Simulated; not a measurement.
## Run report: GdSi₁₅C₁₆ (charge −1), geometry relaxation (part 1 of 3)

The run: geometry relaxation of GdSi₁₅C₁₆ (defect cell, 32 atoms in the cell, total charge −1). Method and program: DFT PBE, scalar-relativistic, plane waves, PAW, spin-polarised.

The structure derives from a Materials Project entry. It belongs to a series of runs on one base structure; here: Gd_Si, charge -1, atoms relaxed at the host's cell. Figures and captions count atoms from 1; the log counts them from 0 in places.

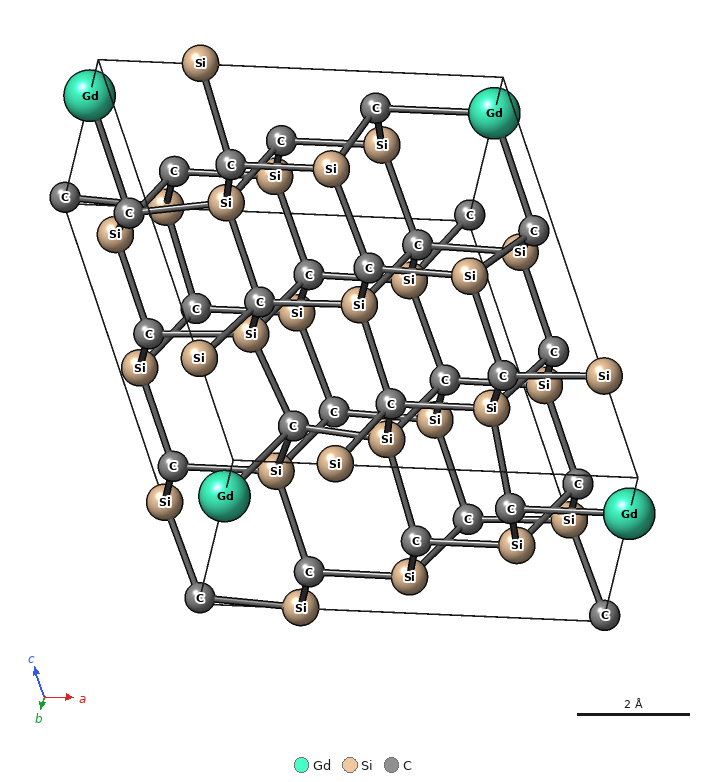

Figure 1. The starting structure (ball-and-stick view of the cell of the calculation, seen at an oblique angle). Near neighbours in the crystal (not all of them lie inside the picture): Gd has 4 C at 2.23 Å; Si has 4 C at 1.84 to 1.90 Å; C has 1 Gd at 2.23 Å and 3 Si at 1.84 Å; C has 4 Si at 1.87 to 1.90 Å.

Results in brief

| quantity | value |
| --- | --- |
| outcome | converged |
| electrons treated | 143 |
| free energy | −22875.7028 eV |
| Fermi energy | 11.395 eV |
| gap on the k-point mesh | 1.75 eV |
| net moment of the cell | 7.00 μB |
| integrated absolute moment | 7.19 μB |
| final volume | 336.05 Å³ |
| largest force (length of the vector) at the end | 0.003 eV/Å |
| hardware | 8 threads of Arm Neoverse V1, 24 GiB of memory available, shared host |
| wall time | 20 s (CPU time 2.4 min) |
| peak memory | 1.1 GiB |

Notes

The electronic state found may not be the lowest one.

The input
```yaml
crystal:
  lattice:
    - [-4.3797259409, -4.3797259409, 4.3797259409]
    - [4.3797259409, 4.3797259409, 4.3797259409]
    - [-4.3797259409, 4.3797259409, -4.3797259409]
  atoms:
    - { symbol: Gd, position: [0.0, 0.25, 0.0], spin: 7.0 }
    - { symbol: Si, position: [0.2519792007, 0.25, 0.7437837719] }
    - { symbol: Si, position: [0.0, 0.5019792007, 0.7437837719] }
    - { symbol: Si, position: [0.5, 0.25, 0.5] }
    - { symbol: Si, position: [0.2562162281, 0.5062162281, 0.5081954288] }
    - { symbol: Si, position: [0.0, 0.75, 0.5] }
    - { symbol: Si, position: [0.7437837719, 0.25, 0.2519792007] }
    - { symbol: Si, position: [0.5081954288, 0.5062162281, 0.2562162281] }
    - { symbol: Si, position: [0.2562162281, 0.7581954288, 0.2562162281] }
    - { symbol: Si, position: [0.0, -0.0062162281, 0.2519792007] }
    - { symbol: Si, position: [0.7437837719, 0.5019792007, 0.0] }
    - { symbol: Si, position: [0.5, 0.75, 0.0] }
    - { symbol: Si, position: [0.2519792007, -0.0062162281, 0.0] }
    - { symbol: Si, position: [0.7480207993, 0.7418045712, 0.7480207993] }
    - { symbol: Si, position: [0.4918045712, -0.0019792007, 0.7480207993] }
    - { symbol: Si, position: [0.7480207993, -0.0019792007, 0.4918045712] }
    - { symbol: C, position: [0.2933194842, 0.5433194842, 0.2933194842] }
    - { symbol: C, position: [0.4957427319, 0.5022769766, 0.0] }
    - { symbol: C, position: [0.2522769766, 0.7457427319, 0.0] }
    - { symbol: C, position: [0.7477230234, 0.4934657552, 0.7477230234] }
    - { symbol: C, position: [0.5042572681, 0.7542572681, 0.7565342448] }
    - { symbol: C, position: [0.2434657552, -0.0022769766, 0.7477230234] }
    - { symbol: C, position: [0.0, 0.5022769766, 0.4957427319] }
    - { symbol: C, position: [0.7565342448, 0.7542572681, 0.5042572681] }
    - { symbol: C, position: [0.5042572681, 0.0065342448, 0.5042572681] }
    - { symbol: C, position: [0.2522769766, 0.25, 0.4957427319] }
    - { symbol: C, position: [0.0, 0.7457427319, 0.2522769766] }
    - { symbol: C, position: [0.7477230234, -0.0022769766, 0.2434657552] }
    - { symbol: C, position: [0.4957427319, 0.25, 0.2522769766] }
    - { symbol: C, position: [0.0, -0.0433194842, 0.0] }
    - { symbol: C, position: [0.7066805158, 0.25, 0.0] }
    - { symbol: C, position: [0.0, 0.25, 0.7066805158] }
  host:
    lattice:
      - [0.0, 2.1898629705, 2.1898629705]
      - [2.1898629705, 0.0, 2.1898629705]
      - [2.1898629705, 2.1898629705, 0.0]
    atoms:
      - { symbol: Si, position: [0.25, 0.25, 0.25] }
      - { symbol: C, position: [0.0, 0.0, 0.0] }
total_charge: -1
basis:
  ecutwfc: 420
  xc_grid: 2
kpoints:
  mp_grid: { grid: [2, 2, 2], shift: [0.5, 0.5, 0.5] }
hamiltonian:
  xc: pbe
scf:
  occupations: { method: gaussian, width: 0.02 }
  lower_state_search: "off"
output:
  forces: true
  stress: false
  eigenvalues: true
  populations: true
  hubbard: { sites: [{ species: Gd, l: f }] }
  charged_corrections:
    defect_position: [0.0, 0.25, 0.0]
    epsilon: [[10.3875, 0.0, 0.0], [0.0, 10.3875, 0.0], [0.0, 0.0, 10.3875]]
  write_density: true
  write_potential: true
  elf: true
  volumetric_format: npy
magnetization:
  spin_polarized: true
relax:
  adjacent_minimum: "off"
  f_tol: 0.03
  max_steps: 40
```

Launched with:
```bash
dft run input.yaml --threads 8 --pin off --max-ram 16384MiB --backend cpu --events-out ev --progress --plain --runs-dir out
```

Output
```
Gd: projections on atomic orbitals take those of the free atom [Kr 4d10] 4f7 5s2 5p6 5d1 6s2, of charge +0.00 (hamiltonian.pseudopotentials.projection_atoms); the dataset's partial waves leave at most 2.5e-4 of an orbital's norm unspanned inside its sphere
Engine: dft, aarch64-unknown-linux-gnu
Pseudopotentials: kind: paw
Pseudopotential: Gd, paw, valence charge 18, recommended cutoff 420 eV (normal), Gd.paw
Pseudopotential: Si, paw, valence charge 4, recommended cutoff 420 eV (normal), Si.paw
Pseudopotential: C, paw, valence charge 4, recommended cutoff 420 eV (normal), C.paw
Functional definition: PBE
  parameter kappa = 0.804
  parameter beta = 0.06672455060314922
  exchange = pbe_x(kappa = kappa, mu = beta*pi^2/3)
  correlation = pbe_c(beta = beta)
Crystal: 32 atoms, lattice volume = 336.048 Å³
Basis set: ecut = 420 eV, 6603 PW (Γ), exchange–correlation on 108×108×108 points (8 copies of the dense FFT grid, shifted against one another)
Bands: 107, of which v1, the nominal top of the filled ones, is band 72 counted from 1 (71 counted from 0)
Symmetry: 24 space group operations
Space group: I-43m (ITA 217), of the structure as read, at distance tolerance 7.0e-5 Å
Magnetic group: BNS 217.78 (UNI 1580), of the structure as read, at distance tolerance 7.0e-5 Å
k-points: 2 of 8 (time reversal used)
Non-local potential: Gd, projectors of the file, l = 0: 3, l = 1: 2, l = 2: 2, l = 3: 3
Non-local potential: Si, projectors of the file, l = 0: 2, l = 1: 2, l = 2: 2
Non-local potential: C, projectors of the file, l = 0: 2, l = 1: 2, l = 2: 1
PAW form: soft (Blöchl's): semilocal exchange-correlation on the pseudo side does not see the compensation charge
PAW one-centre angular grid: Gd, 590 points (default); XC on 64 Gauss nodes
PAW one-centre angular grid: Si, 110 points (default); XC on 64 Gauss nodes
PAW one-centre angular grid: C, 110 points (default); XC on 64 Gauss nodes
Initial density: superposition of atomic densities (chi_scale 0.1, normalization cell, long waves kept (reshape's long-wave potential 0.09 eV rms))
Starting moments: Σ|m| = 7 μB on 1 of 32 sites
Initial wavefunctions: pseudopotential atomic-orbital guess
Functional: x = pbe(κ = 0.804, μ = 0.2195149727645171), c = pbe(β = 0.06672455060314922)
SCF iter   1: F=—  HF=-22902.953934 eV  |F-HF|=—  |Δ(HF+E_count)|=         —  Δρ=1.06e-1 (↑1.06e-1 ↓9.97e-2)  dr2=1.00e2  dr2_m=1.59e1  M=7.000 μB ∫|m|=7.054 μB  β_m=1.00  ethr=3.10e-3  ⟨swp⟩=6.2  Hψ=1946  notcnv=0  defer=43
preconditioner: auto → Resta (q_TF=auto, 2.366 Å⁻¹)  ε∞=4.8  [insulator: Δε(μ)=0.699 eV  Ē_g=12.272 eV  σ=0.020 eV  W_gap=1.00  n_scr=78 (ndim 8)  ℏωp=24.1 eV  f_vac=0.000  D(μ)=0.00/eV (n_scr^D=0)  ε∞_Penn≈4.8]
spin=Collinear: Resta preconditioning applied to the charge; magnetization (m = ρ↑ − ρ↓) channel mixes plain (no charge-response kernel on spin).
SCF iter   2: F=—  HF=-22880.534505 eV  |F-HF|=—  |Δ(HF+E_count)|=    2.24e1  Δρ=4.84e-2 (↑4.37e-2 ↓4.84e-2)  dr2=3.39e1  dr2_m=7.22e-1  M=7.000 μB ∫|m|=7.135 μB  β_m=1.00  ethr=3.10e-3  ⟨swp⟩=4.0  Hψ=847  notcnv=0  defer=121
SCF iter   3: F=—  HF=-22872.832319 eV  |F-HF|=—  |Δ(HF+E_count)|=    7.70e0  Δρ=2.55e-2 (↑1.57e-2 ↓2.55e-2)  dr2=6.14e0  dr2_m=2.07e-1  M=7.000 μB ∫|m|=7.009 μB  β_m=0.30  ethr=3.10e-3  ⟨swp⟩=2.8  Hψ=788  notcnv=0  defer=112
SCF iter   4: F=—  HF=-22874.248889 eV  |F-HF|=—  |Δ(HF+E_count)|=    1.42e0  Δρ=1.55e-2 (↑1.24e-2 ↓1.55e-2)  dr2=1.31e0  dr2_m=8.95e-2  M=7.000 μB ∫|m|=7.163 μB  β_m=1.00  ethr=3.10e-3  ⟨swp⟩=3.5  Hψ=833  notcnv=0  defer=113
SCF iter   5: F=—  HF=-22874.698458 eV  |F-HF|=—  |Δ(HF+E_count)|=   4.50e-1  Δρ=4.03e-3 (↑2.99e-3 ↓4.03e-3)  dr2=1.86e-1  dr2_m=2.34e-3  M=7.000 μB ∫|m|=7.176 μB  β_m=1.00  ethr=9.14e-4  ⟨swp⟩=3.5  Hψ=585  notcnv=0  defer=109
SCF iter   6: F=—  HF=-22875.169356 eV  |F-HF|=—  |Δ(HF+E_count)|=   4.71e-1  Δρ=2.00e-3 (↑1.91e-3 ↓2.00e-3)  dr2=8.57e-2  dr2_m=4.11e-5  M=7.000 μB ∫|m|=7.180 μB  β_m=0.30  ethr=1.30e-4  ⟨swp⟩=3.0  Hψ=662  notcnv=0  defer=109
Mixer restart at iter 6: flushing history
spin-set hold released at iteration 6 (site moments contracting): the magnetisation degrees of freedom join the quasi-Newton model from the next iteration; the mixer history was flushed
SCF iter   7: F=—  HF=-22875.412036 eV  |F-HF|=—  |Δ(HF+E_count)|=   2.43e-1  Δρ=1.12e-3 (↑1.05e-3 ↓1.12e-3)  dr2=2.36e-2  dr2_m=5.25e-5  M=7.000 μB ∫|m|=7.180 μB  β_m=0.65  ethr=5.99e-5  ⟨swp⟩=3.5  Hψ=663  notcnv=0  defer=109
SCF iter   8: F=—  HF=-22875.682926 eV  |F-HF|=—  |Δ(HF+E_count)|=   2.71e-1  Δρ=2.41e-3 (↑2.41e-3 ↓1.26e-3)  dr2=4.53e-2  dr2_m=1.32e-3  M=7.000 μB ∫|m|=7.192 μB  β_m=0.49  ethr=1.65e-5  ⟨swp⟩=3.8  Hψ=825  notcnv=0  defer=107
SCF iter   9: F=—  HF=-22875.659850 eV  |F-HF|=—  |Δ(HF+E_count)|=   2.31e-2  Δρ=2.83e-4 (↑2.83e-4 ↓2.16e-4)  dr2=3.31e-4  dr2_m=9.98e-5  M=7.000 μB ∫|m|=7.188 μB  β_m=0.75  ethr=1.65e-5  ⟨swp⟩=4.5  Hψ=822  notcnv=0  defer=109
SCF iter  10: F=—  HF=-22875.659986 eV  |F-HF|=—  |Δ(HF+E_count)|=   1.35e-4  Δρ=1.00e-4 (↑8.37e-5 ↓1.00e-4)  dr2=5.64e-5  dr2_m=1.21e-5  M=7.000 μB ∫|m|=7.189 μB  β_m=0.87  ethr=2.31e-7  ⟨swp⟩=2.0  Hψ=765  notcnv=0  defer=109
SCF iter  11: F=-22875.660049 eV  HF=-22875.660045 eV  |F-HF|=3.75e-6  |Δ(HF+E_count)|=   5.93e-5  Δρ=2.63e-5 (↑2.18e-5 ↓2.63e-5)  dr2=6.00e-6  dr2_m=4.83e-7  M=7.000 μB ∫|m|=7.189 μB  ethr=1.57e-8  ⟨swp⟩=20.2  Hψ=4593  notcnv=0
SCF 1 converged in 11 iterations: F = -22875.660049 eV  dr2 = 6.00e-6
  greatest PAW one-centre occupation: 1.000 electrons in one spin orbital (limit 2), on the Gd atom at site 0 (counted from 0), in its partial waves of l = 0
relax step   1: F+E_penalty+E_count = -22875.66004871 eV  Δ(F+E_penalty+E_count) = +0.000e0 eV  max|allowed force component| = 3.171e-1 eV/Å  Δτ_max = 0.0000 Å  (11 SCF iters, dr2 threshold 2.25e-5 eV, accepted)
Initial density: handed on by an earlier stage of this run
Starting moments: Σ|m| = 7 μB on 1 of 32 sites; this step starts from the density that it was given
Initial wavefunctions: those handed on with the density
iter 1 solved again at ethr=1.37e-5 eV; its pass at ethr=3.10e-3 eV (dr2=1.96e-2 eV) is discarded
SCF iter   1: F=—  HF=-22875.698567 eV  |F-HF|=—  |Δ(HF+E_count)|=         —  Δρ=1.04e-3 (↑1.00e-3 ↓1.04e-3)  dr2=1.98e-2  dr2_m=1.12e-4  M=7.000 μB ∫|m|=7.186 μB  β_m=0.30  ethr=1.37e-5  ⟨swp⟩=2.0  Hψ=1078  notcnv=0  defer=109
preconditioner: auto → Resta (q_TF=auto, 2.366 Å⁻¹)  ε∞=5.2  [insulator: Δε(μ)=1.732 eV  Ē_g=11.711 eV  σ=0.020 eV  W_gap=1.00  n_scr=78 (ndim 8)  ℏωp=24.1 eV  f_vac=0.000  D(μ)=0.00/eV (n_scr^D=0)  ε∞_Penn≈5.2]
spin=Collinear: Resta preconditioning applied to the charge; magnetization (m = ρ↑ − ρ↓) channel mixes plain (no charge-response kernel on spin).
SCF iter   2: F=—  HF=-22875.695105 eV  |F-HF|=—  |Δ(HF+E_count)|=   3.46e-3  Δρ=6.90e-4 (↑6.88e-4 ↓6.90e-4)  dr2=8.36e-3  dr2_m=5.05e-5  M=7.000 μB ∫|m|=7.186 μB  β_m=0.58  ethr=1.37e-5  ⟨swp⟩=2.0  Hψ=362  notcnv=0  defer=109
SCF iter   3: F=—  HF=-22875.692628 eV  |F-HF|=—  |Δ(HF+E_count)|=   2.48e-3  Δρ=1.67e-4 (↑1.67e-4 ↓1.28e-4)  dr2=2.79e-4  dr2_m=3.37e-6  M=7.000 μB ∫|m|=7.185 μB  β_m=0.51  ethr=5.85e-6  ⟨swp⟩=2.0  Hψ=577  notcnv=0  defer=109
SCF iter   4: F=—  HF=-22875.692406 eV  |F-HF|=—  |Δ(HF+E_count)|=   2.21e-4  Δρ=7.07e-5 (↑6.75e-5 ↓7.07e-5)  dr2=6.91e-5  dr2_m=1.47e-7  M=7.000 μB ∫|m|=7.186 μB  β_m=0.64  ethr=1.95e-7  ⟨swp⟩=2.0  Hψ=654  notcnv=0  defer=109
iter 5 did not close the SCF: its close was put off until two iterations running show no level that it waits for move by more than its bar (scf_convergence_deferred on its scf_iter line)
SCF iter   5: F=-22875.692404 eV  HF=-22875.692404 eV  |F-HF|=4.16e-7  |Δ(HF+E_count)|=   2.38e-6  Δρ=1.88e-5 (↑1.84e-5 ↓1.88e-5)  dr2=4.88e-6  dr2_m=3.71e-9  M=7.000 μB ∫|m|=7.186 μB  β_m=0.69  ethr=4.40e-9  ⟨swp⟩=15.5  Hψ=3680  notcnv=0
SCF iter   6: F=-22875.692405 eV  HF=-22875.692405 eV  |F-HF|=1.07e-7  |Δ(HF+E_count)|=   5.85e-7  Δρ=4.35e-6 (↑4.35e-6 ↓4.25e-6)  dr2=2.19e-7  dr2_m=4.51e-10  M=7.000 μB ∫|m|=7.186 μB  ethr=3.41e-9  ⟨swp⟩=8.5  Hψ=2755  notcnv=0
SCF 2 converged in 6 iterations: F = -22875.692405 eV  dr2 = 2.19e-7
relax step   2: F+E_penalty+E_count = -22875.69240461 eV  Δ(F+E_penalty+E_count) = -3.236e-2 eV  max|allowed force component| = 1.633e-1 eV/Å  Δτ_max = 0.0185 Å  (6 SCF iters, dr2 threshold 6.28e-6 eV, accepted)
SCF iter   1: F=—  HF=-22875.705234 eV  |F-HF|=—  |Δ(HF+E_count)|=         —  Δρ=6.81e-4 (↑6.66e-4 ↓6.81e-4)  dr2=9.58e-3  dr2_m=2.78e-5  M=7.000 μB ∫|m|=7.185 μB  β_m=0.30  ethr=4.02e-5  ⟨swp⟩=3.0  Hψ=816  notcnv=0  defer=109
preconditioner: auto → Resta (q_TF=auto, 2.366 Å⁻¹)  ε∞=5.2  [insulator: Δε(μ)=1.748 eV  Ē_g=11.714 eV  σ=0.020 eV  W_gap=1.00  n_scr=78 (ndim 8)  ℏωp=24.1 eV  f_vac=0.000  D(μ)=0.00/eV (n_scr^D=0)  ε∞_Penn≈5.2]
spin=Collinear: Resta preconditioning applied to the charge; magnetization (m = ρ↑ − ρ↓) channel mixes plain (no charge-response kernel on spin).
SCF iter   2: F=—  HF=-22875.703508 eV  |F-HF|=—  |Δ(HF+E_count)|=   1.73e-3  Δρ=4.18e-4 (↑4.18e-4 ↓4.09e-4)  dr2=3.29e-3  dr2_m=1.21e-5  M=7.000 μB ∫|m|=7.185 μB  β_m=0.50  ethr=6.70e-6  ⟨swp⟩=1.5  Hψ=510  notcnv=0  defer=109
SCF iter   3: F=—  HF=-22875.702570 eV  |F-HF|=—  |Δ(HF+E_count)|=   9.38e-4  Δρ=1.13e-4 (↑1.13e-4 ↓1.00e-4)  dr2=1.90e-4  dr2_m=1.23e-6  M=7.000 μB ∫|m|=7.185 μB  β_m=0.47  ethr=2.30e-6  ⟨swp⟩=2.2  Hψ=540  notcnv=0  defer=109
SCF iter   4: F=—  HF=-22875.702416 eV  |F-HF|=—  |Δ(HF+E_count)|=   1.54e-4  Δρ=5.20e-5 (↑4.64e-5 ↓5.20e-5)  dr2=2.47e-5  dr2_m=2.99e-7  M=7.000 μB ∫|m|=7.185 μB  β_m=0.58  ethr=1.33e-7  ⟨swp⟩=2.0  Hψ=622  notcnv=0  defer=109
SCF iter   5: F=—  HF=-22875.702416 eV  |F-HF|=—  |Δ(HF+E_count)|=   5.15e-7  Δρ=1.52e-5 (↑1.52e-5 ↓1.50e-5)  dr2=2.46e-6  dr2_m=7.21e-8  M=7.000 μB ∫|m|=7.185 μB  β_m=0.69  ethr=1.73e-8  ⟨swp⟩=2.0  Hψ=588  notcnv=0  defer=109
SCF iter   6: F=-22875.702416 eV  HF=-22875.702416 eV  |F-HF|=3.06e-8  |Δ(HF+E_count)|=   1.28e-7  Δρ=2.90e-6 (↑2.83e-6 ↓2.90e-6)  dr2=9.75e-8  dr2_m=2.88e-10  M=7.000 μB ∫|m|=7.185 μB  ethr=1.16e-9  ⟨swp⟩=16.2  Hψ=3330  notcnv=0
SCF 3 converged in 6 iterations: F = -22875.702416 eV  dr2 = 9.75e-8
relax step   3: F+E_penalty+E_count = -22875.70241641 eV  Δ(F+E_penalty+E_count) = -1.001e-2 eV  max|allowed force component| = 3.076e-2 eV/Å  Δτ_max = 0.0063 Å  (6 SCF iters, dr2 threshold 1.67e-6 eV, accepted)
```
